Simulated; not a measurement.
# Single-point calculation of TiS2

- system: TiS2 (P-3m1, 3 atoms in the cell)
- method: DFT, scan0x, all-electron LAPW

The structure derives from an entry of the Crystallography Open Database.

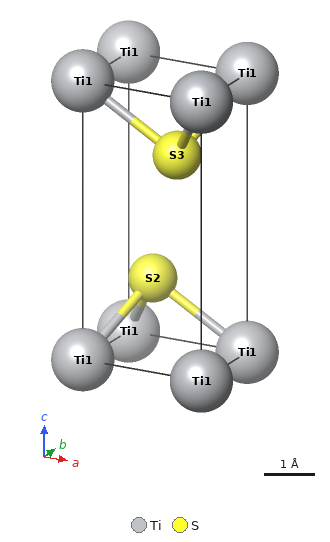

**Figure 1.** The input geometry (ball-and-stick view of the cell of the calculation, seen slightly off an axis; atoms are numbered from 1 in the order of the input).

Input file:
```yaml
crystal:
  lattice:
    - [3.412, 0.0, 0.0]
    - [-1.706, 2.9548786777, 0.0]
    - [0.0, 0.0, 5.695]
  atoms:
    - { symbol: Ti, position: [0.0, 0.0, 0.0] }
    - { symbol: S, position: [0.3333333333, 0.6666666667, 0.25] }
    - { symbol: S, position: [0.6666666667, 0.3333333333, 0.75] }
kpoints:
  mp_grid: { grid: [10, 10, 6] }
scf:
  occupations: { method: fermi_dirac, width: 0.05 }
  max_iter: 100
hamiltonian:
  xc: scan0x
  pseudopotentials: { kind: all_electron, lapw: { basis_error: 0.001 } }
output:
  forces: true
  stress: true
  eigenvalues: true
  populations: true
```

Run on 1 thread of Arm Neoverse V2, 24 GiB of memory available, shared host.

Launch command:
```bash
dft run input.yaml --threads 1 --pin off --max-ram 3072MiB --backend cpu --events-out ev --progress --plain --runs-dir out
```

Output:
```
Error: YAML parse error: error: line 16 column 7: hamiltonian.xc: unknown variant `scan0x`, expected one of `lda`, `lda-pw`, `pw92`, `pbe`, `pbesol`, `rpbe`, `revpbe`, `blyp`, `pbe0`, `revpbe0`, `b3lyp`, `b3lyp5`, `hse06`, `wpbeh`, `hiss`, `lc_wpbe`, `cam_b3lyp`, `hf`, `r2scan`, `r2scanh`, `r2scan0`, `r2scan50`
  --> <input>:16:7
   |
14 |   max_iter: 100
15 | hamiltonian:
16 |   xc: scan0x
   |       ^ hamiltonian.xc: unknown variant `scan0x`, expected one of `lda`, `lda-pw`, `pw92`, `pbe`, `pbesol`, `rpbe`, `revpbe`, `blyp`, `pbe0`, `revpbe0`, `b3lyp`, `b3lyp5`, `hse06`, `wpbeh`, `hiss`, `lc_wpbe`, `cam_b3lyp`, `hf`, `r2scan`, `r2scanh`, `r2scan0`, `r2scan50`
17 |   pseudopotentials: { kind: all_electron, lapw: { basis_error: 0.001 } …
18 | output:
   |
```

Outcome:

```tsv
quantity	value
outcome	refused by the program
space group (tolerance 0.01 Å)	P-3m1 (164)
```

What went wrong:

This input holds a deliberate fault: an unknown functional (`hamiltonian.xc`). The program refused the input: “YAML parse error: error: line 16 column 7: hamiltonian.xc: unknown variant `scan0x`, expected one of `lda`, `lda-pw`, `pw92`, `pbe`, `pbesol`, `rpbe`, `revpbe`, `blyp`, `pbe0`, `revpbe0`, `b3lyp`, `b3lyp5`, `hse06`, `wpbeh`, `hiss`, `lc_wpbe`, `cam_b3lyp`, `hf`, `r2scan`, `r2scanh`, `r2scan0`, `r2scan50` …”

The run behind this (3 atoms in its input) lasted 0.02 s of wall time on one thread of Arm Neoverse V2. The machine was shared with other jobs. The program was a development build.
